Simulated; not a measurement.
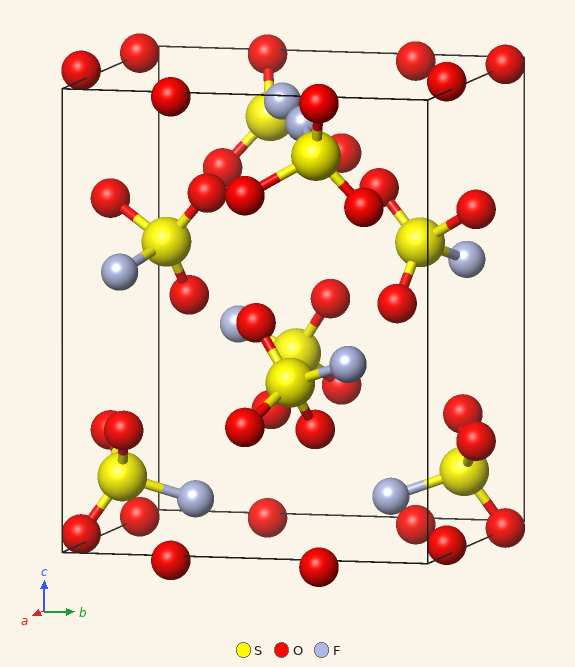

Shown here is a ball-and-stick view of the crystal, taken slightly off an axis. Thin lines show the conventional unit cell, with boundary atoms drawn in all their periodic places.

Unit-cell dimensions: a = 7.49 Å, b = 7.49 Å, c = 9.25 Å, α = 90.00°, β = 90.00°, γ = 90.00°.

A stick is drawn for F–S up to 1.88 Å, O–S up to 1.98 Å (cut-off distances).

The composition is S$_{2}$O$_{5}$F$_{2}$.

**Describe the coordination of F.**

One S at about 1.5 Å.

**What surrounds each S atom?**

Each S has three O and one F in a distorted tetrahedral arrangement (about 1.4 to 1.6 Å to O, 1.5 Å to F).

**Describe the connectivity.**

The bonds build separate S2O5F2 groups.

The cell started as a structure listed in the Materials Project. Earlier steps of the study may have refined or changed the cell and positions. A calculation with the program used it as input.

At this level of theory the cell isn't at rest (compressed, at 7 GPa and force components up to 1.1 eV/Å), so its distances can differ from those at equilibrium, the more so the softer the solid.

The run behind this (36 atoms in its input) needed 74 s on one thread of Arm Neoverse V2. The command was `dft run input.yaml --threads 1 --pin off --max-ram 2560MiB --backend cpu --events-out ev --progress --plain --runs-dir out`. The host was shared, so the time is rough. The program was a development build.
